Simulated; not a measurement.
System: LiPb.

Space group R-3m. Spin-orbit coupling, left out here, splits and shifts the levels of such heavy elements, by tenths of an eV up to several eV.

```
Li Pb
1.0
     4.98700    0.00000    0.00000
    -2.49350    4.31887    0.00000
     0.00000    0.00000    6.18800
Li Pb
3 3
Direct
  0.33333 0.66667 0.16667
  0.00000 0.00000 0.50000
  0.66667 0.33333 0.83333
  0.00000 0.00000 0.00000
  0.66667 0.33333 0.33333
  0.33333 0.66667 0.66667
```

All numbers below come from DFT PBE, scalar-relativistic, plane waves, PAW.

Which states lie at the band edges, or at the Fermi level if it is a metal?

The calculation finds no gap at the Fermi level.
The states at the Fermi level: Pb 6p (85 %) and Pb 6s (10 %) by Löwdin projection on a minimal orbital set; in space Pb about 95 % and Li little.

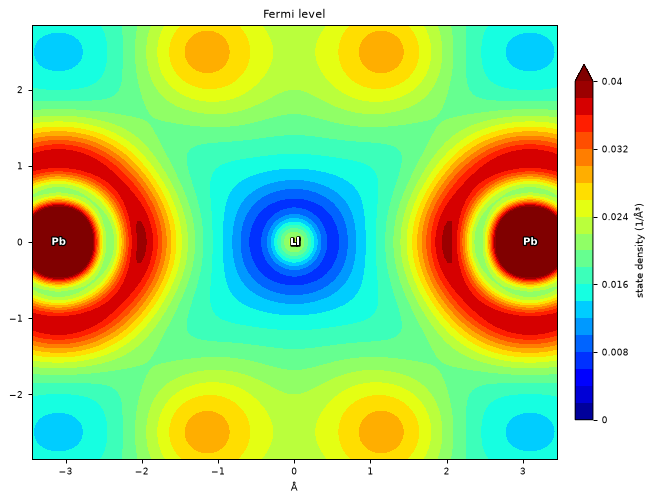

Computed densities of these states (window −0.25 to +0.25 eV about the Fermi level) on the (11̄0) plane of the conventional cell.

Core electrons are frozen (PAW), so the fields are smoothed inside the atomic spheres.

Cost of the run: 5.5 s on 1 thread of Arm Neoverse N1 (shared host), peak memory 0.32 GiB.
